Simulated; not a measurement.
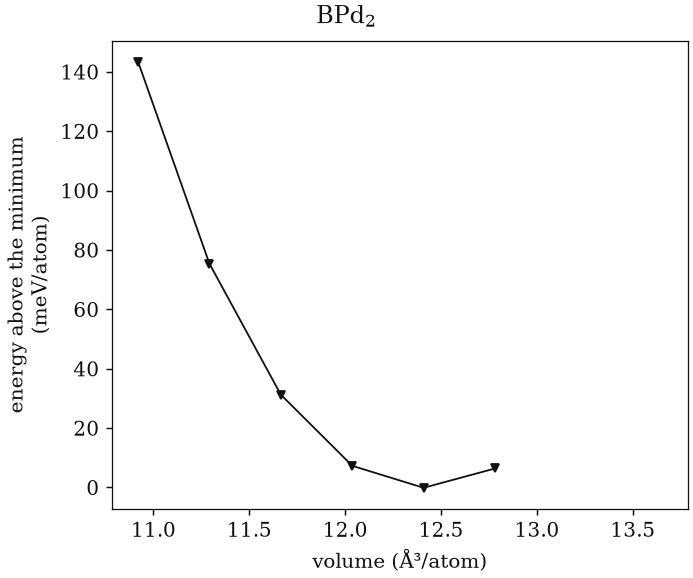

The picture above shows the energy above the minimum against volume for BPd₂, space group Pnnm (No. 58).

Starting cell:
```xyz
6
Lattice="4.7010 0.0000 0.0000 0.0000 5.0815 0.0000 0.0000 0.0000 3.1168" Properties=species:S:1:pos:R:3 pbc="T T T"
B     0.0000    0.0000    0.0000
B     2.3505    2.5407    1.5584
Pd    1.1880    1.7510    0.0000
Pd    3.5129    3.3304    0.0000
Pd    3.5385    0.7897    1.5584
Pd    1.1624    4.2918    1.5584
```

Computed with an electronic-structure code: third-order Birch-Murnaghan fit to density functional energies at scaled volumes of the given relaxed cell, shape and atoms relaxed at each volume (as far as symmetry leaves them free); energies count from the fitted minimum; plane waves with PAW datasets, Γ-centred k mesh. Level: PBEsol, no spin polarisation.

wave cutoff 420 eV; k mesh 8×8×12; occupations Gaussian; smearing width 0.1 eV.

The points at volume 13.154 Å³/atom and 13.650 Å³/atom are left out of the plot. What values does the calculation give there?

| volume (Å³/atom) | energy above the minimum (meV/atom) |
| --- | --- |
| 13.154 | 24.4 |
| 13.650 | 62.4 |

Wall time of the runs with 6 atoms in the input, where recorded: PBEsol fixed-volume relaxation (7 runs), 98 s to 2.4 min each; PBEsol cell relaxation, 2.8 min. They ran on one thread of Arm Neoverse V1 or Arm Neoverse V2. The times give a sense of scale, and aren't a controlled comparison. The hosts were shared, and the program was a development build.
